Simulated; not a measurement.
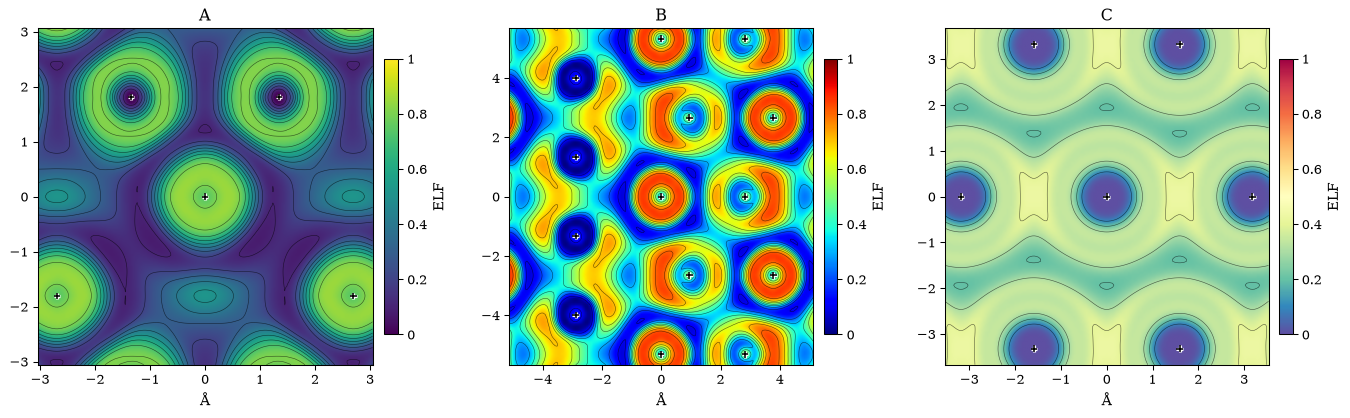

The ELF of 3 systems, each on a plane through atoms (crosses mark nuclei in the plane).

Level of theory: DFT PBEsol, scalar-relativistic, plane waves, PAW.

System 1: Sn, the (010) plane of the calculation cell. Space group I4/mmm; computed pressure about −4 GPa in this cell.

```
CELL_PARAMETERS angstrom
-6.36300 0.00000 0.00000
0.00000 -6.36300 0.00000
3.18150 3.18150 5.83130
ATOMIC_POSITIONS crystal
Sn 0.50000 0.50000 0.00000
Sn 0.00000 0.50000 0.00000
Sn 0.50000 0.00000 0.00000
Sn 0.50000 0.50000 0.50000
Sn 0.00000 0.00000 0.00000
Sn 0.00000 0.50000 0.50000
Sn 0.50000 0.00000 0.50000
Sn 0.00000 0.00000 0.50000
```

System 2: YAlSi, the (100) plane of the conventional cell. Space group Cmcm; computed pressure about 25 GPa in this cell.

```yaml
crystal:
  lattice:
    - [3.76093, 0.00000, 0.00000]
    - [0.00000, 9.56195, 0.00000]
    - [0.00000, 0.00000, 5.32429]
  atoms:
    - { symbol: Y, position: [0.00000, 0.30225, 0.25000] }
    - { symbol: Y, position: [0.50000, 0.80225, 0.25000] }
    - { symbol: Y, position: [0.00000, 0.69775, 0.75000] }
    - { symbol: Y, position: [0.50000, 0.19775, 0.75000] }
    - { symbol: Al, position: [0.00000, 0.00000, 0.00000] }
    - { symbol: Al, position: [0.50000, 0.50000, 0.00000] }
    - { symbol: Al, position: [0.00000, 0.00000, 0.50000] }
    - { symbol: Al, position: [0.50000, 0.50000, 0.50000] }
    - { symbol: Si, position: [0.00000, 0.59823, 0.25000] }
    - { symbol: Si, position: [0.50000, 0.09823, 0.25000] }
    - { symbol: Si, position: [0.00000, 0.40177, 0.75000] }
    - { symbol: Si, position: [0.50000, 0.90177, 0.75000] }
```

System 3: HfN, the (110) plane of the conventional cell. Space group P6₃/mmc; a structure from a database of computed crystals, not necessarily the ambient phase.

Question: Match each panel to its system.

Answer: Panel A is system 3, HfN: the plane holds Hf and N. Hf–N (2.25 Å): the ELF peaks at about 0.80 in the valence shell of N, 0.6 Å from its nucleus, and is about 0.20 at the midpoint; no localised pair shows between them. Panel B is system 2, YAlSi: the plane holds Y, Al and Si. Y–Si (2.83 Å): the ELF peaks at about 0.75 in the valence shell of Si, 1.0 Å from its nucleus, and is about 0.30 at the midpoint. Panel C is system 1, Sn: the plane holds Sn. Sn–Sn (3.18 Å): the ELF is about 0.45 at the midpoint.

Timing: 3 timed runs behind this (inputs of 4 to 8 atoms) took 5 to 73 s of wall time each, on 1 to 2 threads of Arm Neoverse V2. Launch command of the longest: `dft run input.yaml --threads 1 --pin off --max-ram 2560MiB --backend cpu --events-out ev --progress --plain --runs-dir out`. The hosts were shared, and the program was a development build.
